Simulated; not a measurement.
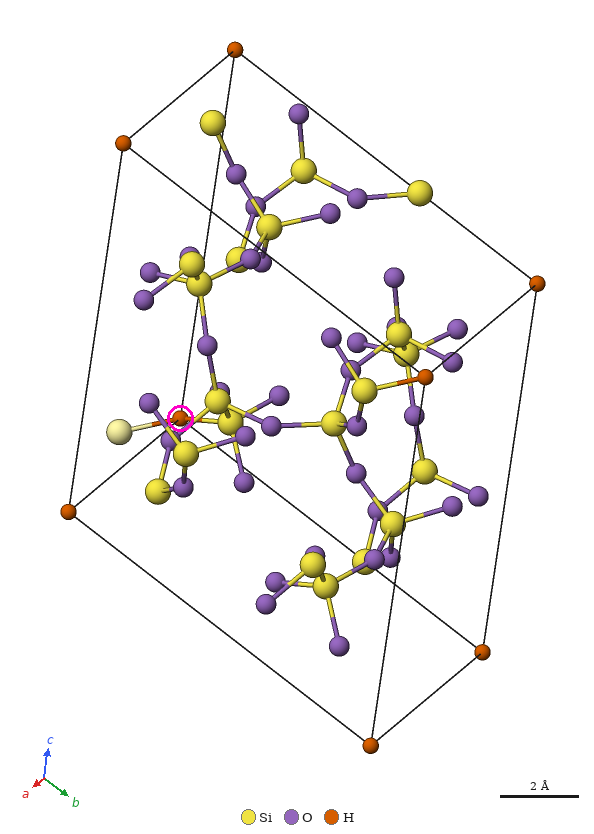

We look at a ball-and-stick model of the crystal slightly off an axis. One cell (the run's own, in a reduced setting) is framed, with atoms on its boundary repeated. The neighbours of the ringed atom that lie outside the box are added in fainter colours.

The composition is Si$_{16}$HO$_{31}$.

What is O bonded to?

Two Si in a bent arrangement at about 1.6 Å.

What sits at the ringed site, and what is around it?

It is the only hydrogen atom in the cell, bonded to two Si in a bent arrangement at about 1.6 Å.

What extended units do the bonds make?

The bonds build a three-dimensional framework.

The structure comes from a structure listed in the Materials Project, repeated into a supercell with a point defect put in. Earlier steps of the study may have refined or changed the cell and positions. A calculation with the program used it as input.

At this level of theory the cell isn't at rest (compressed, at 5 GPa and force components up to 2.4 eV/Å), so its distances can differ from those at equilibrium, the more so the softer the solid.

The run behind this (48 atoms in its input) took 2 min of wall time on 4 threads of Arm Neoverse V1. Command: `dft run input.yaml --threads 4 --pin off --max-ram 8192MiB --backend cpu --events-out ev --progress --plain --runs-dir out`. The host was shared, so the time is rough. The program was a development build.
